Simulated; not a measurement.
The calculation's input:

```
crystal:
  lattice:
    - [3.1841515162, 0.0, 0.0]
    - [-1.5920757581, 2.7575561025, 0.0]
    - [0.0, 0.0, 5.2680611086]
  atoms:
    - { symbol: B, position: [0.3333333333, 0.6666666667, 0.000189208] }
    - { symbol: B, position: [0.6666666667, 0.3333333333, 0.500189208] }
    - { symbol: P, position: [0.3333333333, 0.6666666667, 0.374810792] }
    - { symbol: P, position: [0.6666666667, 0.3333333333, 0.874810792] }
basis:
  ecutwfc: 420
kpoints:
  mp_grid: { grid: [12, 12, 6] }
hamiltonian:
  xc: pbesol
scf:
  occupations: { method: gaussian, width: 0.02 }
output:
  forces: true
  stress: true
  eigenvalues: true
  write_density: true
  write_potential: true
  elf: true
  volumetric_format: npy
relax:
  adjacent_minimum: "off"
  f_tol: 0.01
  max_steps: 60
  cell: { stress_tol: 0.1 }
```

Command:

```sh
dft run input.yaml --threads 1 --pin off --max-ram 2560MiB --backend cpu --events-out ev --progress --plain --runs-dir out
```

Below, planes, directions and counts refer to the conventional cell (a = 3.18 Å, b = 3.18 Å, c = 5.27 Å, α = 90.00°, β = 90.00°, γ = 120.00°).

The fields are those of the relaxed geometry.

Space group P6₃mc; a cell that goes back to a database of computed crystals (as listed there, or changed since), not necessarily the ambient phase.

Level of theory: DFT PBEsol, scalar-relativistic, plane waves, PAW.

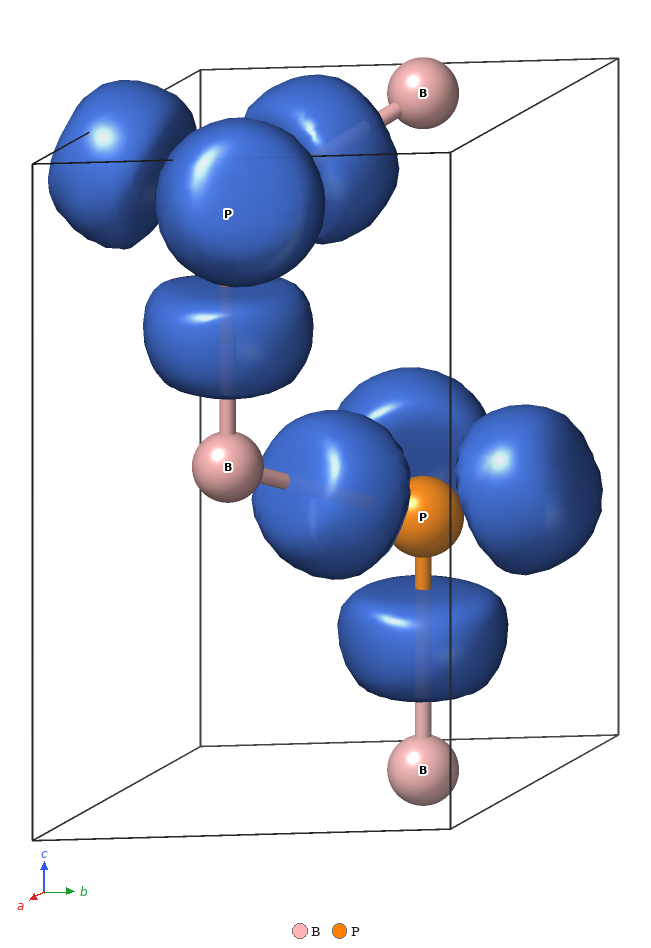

BP. Isosurface of the ELF at 0.75 (blue), seen slightly off an axis. Core shells and regions of very low density are left out. Sticks mark near contacts.

Core electrons are frozen (PAW), and the valence fields are smoothed inside the atomic spheres.

### Identify the bonds, lone pairs and shells in this picture.

The surface consists of eight regions between bonded B–P atoms (shared pairs), counted in one cell of 4 atoms. Regions shared between cells count once. Along the contacts the grid gives the following. B–P (1.95 Å): the ELF peaks at about 0.95 between the atoms: a shared electron pair.

### Metal or insulator at this level of theory?

It is gapped, with a Kohn–Sham gap of 0.83 eV at the computed k-points (the band edges may lie off the mesh, which would make the gap smaller).

The PBEsol cell relaxation behind this (4 atoms in its input) took 27 s of wall time on one thread of Intel Xeon Platinum 8488C (Sapphire Rapids), with a peak memory of 0.42 GiB. The host was shared with other jobs. The program was a development build.
